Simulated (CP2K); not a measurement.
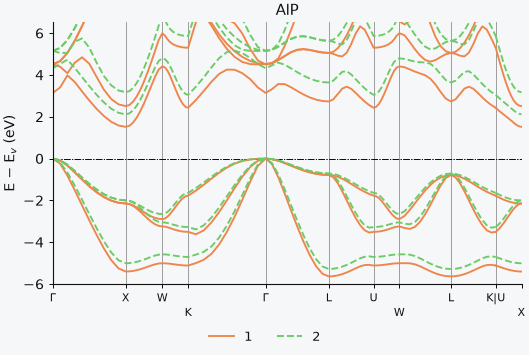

Band structures of zincblende AlP, space group F-43m, 2 atoms in the primitive cell (cubic a = 5.451 Å), by two methods on the same cell. Each is counted from its own valence-band top.

Which curve is which? The methods: TB-mBJ, LDA.

Answer. 1 is LDA; 2 is TB-mBJ. LDA gives a gap of 1.52 eV along the path and TB-mBJ gives a gap of 2.12 eV along the path.

Settings. LDA: GTH_POTENTIALS P GTH-PADE-q5, Al GTH-PADE-q3; TZVP-MOLOPT-PBE-GTH basis, no spin polarisation, no spin-orbit coupling, 8×8×8 k mesh, Fermi-Dirac smearing of 0.05 eV (CP2K 2026.2). TB-mBJ: POTENTIAL_UZH P GTH-PBE-q5, Al GTH-PBE-q3; TZVP-MOLOPT-PBE-GTH basis, no spin polarisation, no spin-orbit coupling, 8×8×8 k mesh, Fermi-Dirac smearing of 0.01 eV (CP2K).

The basis of atomic orbitals isn't converged, which shifts gaps and empty levels. TB-mBJ: this is a model potential without an energy functional, so only levels have meaning. TB-mBJ: the potentials were made for another functional. LDA, GGA and most meta-GGA functionals understate gaps.

Wall time of the runs with 2 atoms in the input: LDA band structure, 20 s on one thread of Arm Neoverse V2; TB-mBJ band structure, 66 s on 2 threads of Arm Neoverse N1. Launch command of the longer: `OMP_NUM_THREADS=2 cp2k.psmp -i alp_bands.inp -o alp_bands.out`. Each time covers all that its run computed. The hosts were shared with other jobs.
